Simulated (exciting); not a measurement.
# LiMg: 7 runs along one coordinate

System: LiMg (Pm-3m, 2 atoms in the cell).
Method: Kohn-Sham DFT of a periodic cell, PBEsol, all-electron LAPW+lo, shipped species files, no spin polarisation (exciting sodium).

The 7 runs differ only in the geometry, by an even scaling of the cell at fixed fractional positions. The structure derives from a Materials Project entry.

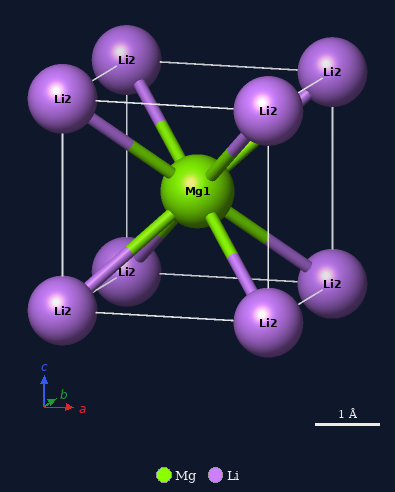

Figure 1. The structure of run 4 (ball-and-stick view of the cell of the calculation, seen slightly off an axis; atoms are numbered from 1 in the order of the input). An atom can appear more than once, as a periodic image.

### Input of run 4
```
<input>
  <title>LiMg</title>
  <structure speciespath="./" tshift="false">
    <crystal scale="1">
      <basevect>6.454030766314 0.000000000000 0.000000000000</basevect>
      <basevect>0.000000000000 6.454030766314 0.000000000000</basevect>
      <basevect>0.000000000000 0.000000000000 6.454030766314</basevect>
    </crystal>
    <species speciesfile="Mg.xml" rmt="2">
      <atom coord="0.500000000000 0.500000000000 0.500000000000"/>
    </species>
    <species speciesfile="Li.xml" rmt="1.7">
      <atom coord="0.000000000000 0.000000000000 0.000000000000"/>
    </species>
  </structure>
  <groundstate do="fromscratch" ngridk="8 8 8" rgkmax="7" gmaxvr="14" lmaxapw="10" lmaxmat="10" lmaxvr="8" xctype="GGA_PBE_SOL" stype="Fermi Dirac" swidth="0.00183747" nempty="10" ValenceRelativity="zora" epsengy="1e-05" epspot="1e-05" maxscl="60" tforce="true" outputlevel="normal"/>
</input>
```

Command:
```bash
OMP_NUM_THREADS=1 exciting_smp
```

Run 5 has the same physical settings and fractional positions; its lattice vectors (Å) are:
```
   3.437945    0.000000    0.000000
   0.000000    3.437945    0.000000
   0.000000    0.000000    3.437945
```

### Results, with one run withheld

| run | volume per atom (Å³) | free energy per atom, from the lowest run given (meV) |
| --- | --- | --- |
| 1 | 18.724 | 6.47 |
| 2 | 19.122 | 2.82 |
| 3 | 19.521 | 0.68 |
| 4 | 19.919 | 0.00 |
| 5 | 20.317 | ? |
| 6 | 20.716 | 2.40 |
| 7 | 21.114 | 5.32 |

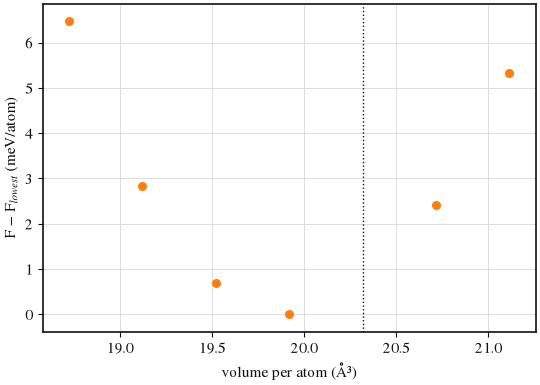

Figure 2. Free energy per atom of the runs given; the dotted line marks run 5.

What should run 5 give?

A cubic polynomial in V^(−2/3) (the Birch–Murnaghan form), fitted to the 6 runs given, misses them by at most 0.01 meV per atom. With x = V^(−2/3) − 0.13653 Å⁻², it reads F = 0.036702 + 191.7 x + 1.9725e+05 x² − 6.5736e+05 x³ (meV per atom). At run 5 it gives 0.59 meV per atom, and the run itself gives 0.62. The fit has its minimum at 19.929 Å³ per atom, where V d²F/dV² gives 26.2 GPa: the bulk modulus at this level, since symmetry fixes the shape and the positions.

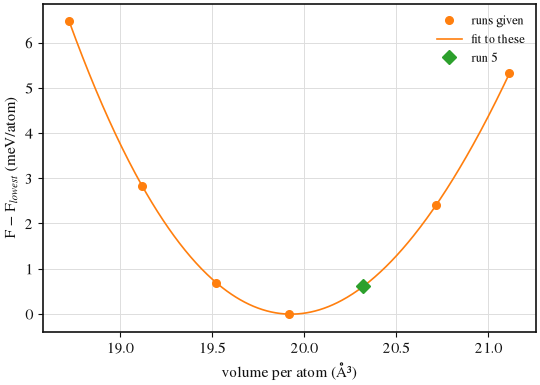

Figure 3. The fit and the withheld run.

### Some lines of the output (run 5)
```
[...]
 DOS at Fermi energy (states/Ha/cell)       :        16.68757295
 Absolute change in total energy   (target) :  0.412314E-04  ( 0.100000E-04)
 Total energy                               :      -207.37100896
 Fermi energy                               :         0.07767248
 DOS at Fermi energy (states/Ha/cell)       :        16.68756098
 Absolute change in total energy   (target) :  0.158985E-04  ( 0.100000E-04)
 Total energy                               :      -207.37100720
 DOS at Fermi energy (states/Ha/cell)       :        16.68755300
 Absolute change in total energy   (target) :  0.176336E-05  ( 0.100000E-04)
 Total energy                               :      -207.37100648
 DOS at Fermi energy (states/Ha/cell)       :        16.68757353
 Absolute change in total energy   (target) :  0.715251E-06  ( 0.100000E-04)
 Total energy                               :      -207.37100652
 DOS at Fermi energy (states/Ha/cell)       :        16.68757301
```

Wall-clock times with 2 atoms in the input: PBEsol single point, 72 s; PBEsol equation of state (6 runs), 57 to 82 s each. They ran on one thread of Arm Neoverse V1. The times give a sense of scale, and aren't a controlled comparison. The hosts were shared, so the times are rough.
